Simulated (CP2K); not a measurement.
# A series of single points on ZrSe2

System: ZrSe2 (P-3m1, 3 atoms in the cell).
Method: Kohn-Sham DFT of a periodic cell, PBEsol, GTH-PBE with UZH-TZVP basis, no spin polarisation (CP2K 2026.2).

The 6 runs differ only in the geometry, by an even scaling of the cell at fixed fractional positions. The structure derives from an entry of the Crystallography Open Database.

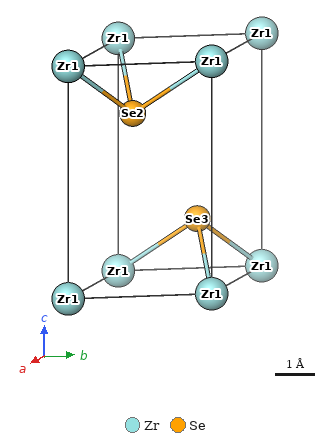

Figure 1. The structure of run 4 (ball-and-stick view of the cell of the calculation, seen slightly off an axis; atoms are numbered from 1 in the order of the input).

### Input of run 4
```
&GLOBAL
  PROJECT zrse2_eos
  RUN_TYPE ENERGY_FORCE
  PRINT_LEVEL LOW
&END GLOBAL
&FORCE_EVAL
  METHOD QS
  STRESS_TENSOR ANALYTICAL
  &DFT
    BASIS_SET_FILE_NAME BASIS_MOLOPT_UZH
    POTENTIAL_FILE_NAME POTENTIAL_UZH
    WFN_RESTART_FILE_NAME previous-RESTART.kp
    &MGRID
      CUTOFF 450
      REL_CUTOFF 60
      NGRIDS 4
    &END MGRID
    &QS
      METHOD GPW
      EPS_DEFAULT 1.0E-10
    &END QS
    &KPOINTS
      SCHEME MONKHORST-PACK 8 8 5
      GAMMA_CENTERED T
      SYMMETRY T
      SYMMETRY_BACKEND SPGLIB
    &END KPOINTS
    &SCF
      SCF_GUESS RESTART
      EPS_SCF 1.0E-6
      MAX_SCF 100
      ADDED_MOS 15
      CHOLESKY OFF
      EPS_EIGVAL 1.0E-7
      &DIAGONALIZATION ON
        ALGORITHM STANDARD
      &END DIAGONALIZATION
      &MIXING ON
        METHOD BROYDEN_MIXING
        ALPHA 0.4
        BETA 1.5
        NBUFFER 8
      &END MIXING
      &SMEAR ON
        METHOD FERMI_DIRAC
        ELECTRONIC_TEMPERATURE [K] 580.226
      &END SMEAR
    &END SCF
    &XC
      &XC_FUNCTIONAL
        &GGA_X_PBE_SOL
        &END GGA_X_PBE_SOL
        &GGA_C_PBE_SOL
        &END GGA_C_PBE_SOL
      &END XC_FUNCTIONAL
    &END XC
    &PRINT
      &KPOINTS ON
      &END KPOINTS
      &MULLIKEN ON
      &END MULLIKEN
      &MO ON
        ENERGIES T
        OCCUPATION_NUMBERS T
        &EACH
          QS_SCF 0
        &END EACH
        ADD_LAST NUMERIC
      &END MO
    &END PRINT
  &END DFT
  &SUBSYS
    &CELL
      A 3.8231530509 0.0000000000 0.0000000000
      B -1.9115765255 3.3109476647 0.0000000000
      C 0.0000000000 0.0000000000 6.2330078176
      PERIODIC XYZ
    &END CELL
    &COORD
      SCALED
      Zr  0.0000000000 0.0000000000 0.0000000000
      Se  0.6666666667 0.3333333333 0.7500000000
      Se  0.3333333333 0.6666666667 0.2500000000
    &END COORD
    &KIND Zr
      BASIS_SET TZVP-MOLOPT-PBE-GTH-q12
      POTENTIAL GTH-PBE-q12
    &END KIND
    &KIND Se
      BASIS_SET TZVP-MOLOPT-PBE-GTH-q6
      POTENTIAL GTH-PBE-q6
    &END KIND
    &PRINT
      &ATOMIC_COORDINATES ON
      &END ATOMIC_COORDINATES
      &CELL ON
      &END CELL
    &END PRINT
  &END SUBSYS
  &PRINT
    &FORCES ON
    &END FORCES
    &STRESS_TENSOR ON
    &END STRESS_TENSOR
  &END PRINT
&END FORCE_EVAL
```

Command:
```bash
OMP_NUM_THREADS=1 cp2k.psmp -i zrse2_eos.inp -o zrse2_eos.out
```

Run 3 differs from it as follows:
```diff
-      A 3.8231530509 0.0000000000 0.0000000000
-      B -1.9115765255 3.3109476647 0.0000000000
-      C 0.0000000000 0.0000000000 6.2330078176
+      A 3.7725092991 0.0000000000 0.0000000000
+      B -1.8862546495 3.2670888890 0.0000000000
+      C 0.0000000000 0.0000000000 6.1504417008
```

### Results, with one run withheld

```csv
run,volume per atom (Å³),"free energy per atom, from the lowest run given (meV)",pressure (GPa),gap on the mesh (eV)
1,24.237,27.49,6.03,0.26
2,24.753,11.55,3.92,0.29
3,25.268,?,?,?
4,26.300,0.00,−1.27,0.36
5,26.815,6.38,−2.67,0.38
6,27.331,17.07,−3.95,0.40
```

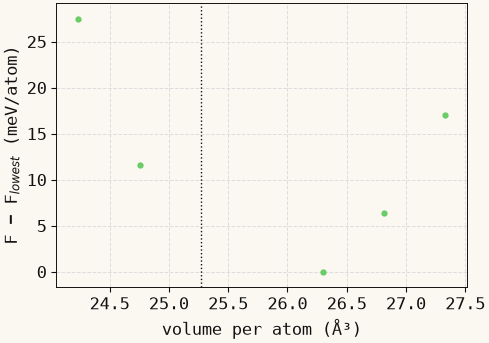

Figure 2. Free energy per atom of the runs given; the dotted line marks run 3.

Estimate the energy of run 3 from the others.

A cubic polynomial in V^(−2/3) (the Birch–Murnaghan form), fitted to the 5 runs given, misses them by at most 0.01 meV per atom. With x = V^(−2/3) − 0.11441 Å⁻², it reads F = −1.6734 + 241.27 x + 1.1215e+06 x² + 42282 x³ (meV per atom). At run 3 it gives 2.07 meV per atom, and the run itself gives 2.05. The slope of the fit gives a pressure −dF/dV of 2.01 GPa there, and the run prints 2.01 GPa. The fit has its minimum at 25.877 Å³ per atom, where V d²F/dV² gives 80.6 GPa. Cell shape and fractional positions are held, so this is the stiffness under even scaling; the relaxed bulk modulus wasn't computed and can be far lower in a crystal of layers, chains or molecules like this one. The gap on the mesh goes, without turning, from 0.26 eV in run 1 to 0.40 eV in run 6; run 3 has 0.31 eV. These are gaps of this functional on this mesh, which can miss the band edges; they aren't the measured gap.

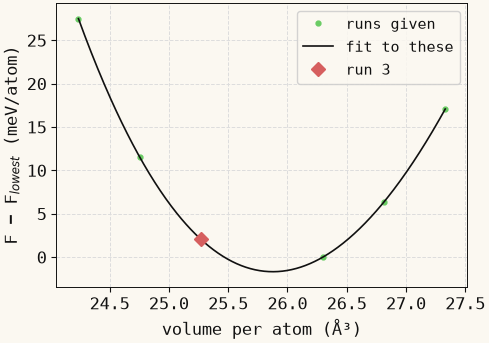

Figure 3. The fit and the withheld run.

### Some lines of the output (run 3)
```
[...]
 CELL| Volume [angstrom^3]:                                            75.804952
 CELL_REF| Volume [angstrom^3]:                                        75.804952
                        Smear method:                                FERMI_DIRAC
  Step     Update method      Time    Convergence         Total energy    Change
  Fermi energy:                                                 0.21391646765373
  Total energy:                                               -65.53582943013436
  Total energy (extrapolated to T->0):                        -65.53581334379555
 MO| E(Fermi):            0.213916 a.u.          5.820963 eV
 MO| Band gap:            0.121333 a.u.          3.301626 eV
 MO| Band gap:            0.126199 a.u.          3.434042 eV
 MO| Band gap:            0.125492 a.u.          3.414815 eV
 MO| Band gap:            0.106098 a.u.          2.887075 eV
 MO| Band gap:            0.107851 a.u.          2.934772 eV
```

Run times: 6 timed runs behind this (PBEsol single point; inputs of 3 atoms) took 29 to 36 s of wall time each (median 32 s), on one thread of Intel Xeon 6975P-C (Granite Rapids). The hosts were shared with other jobs, which can slow a run.
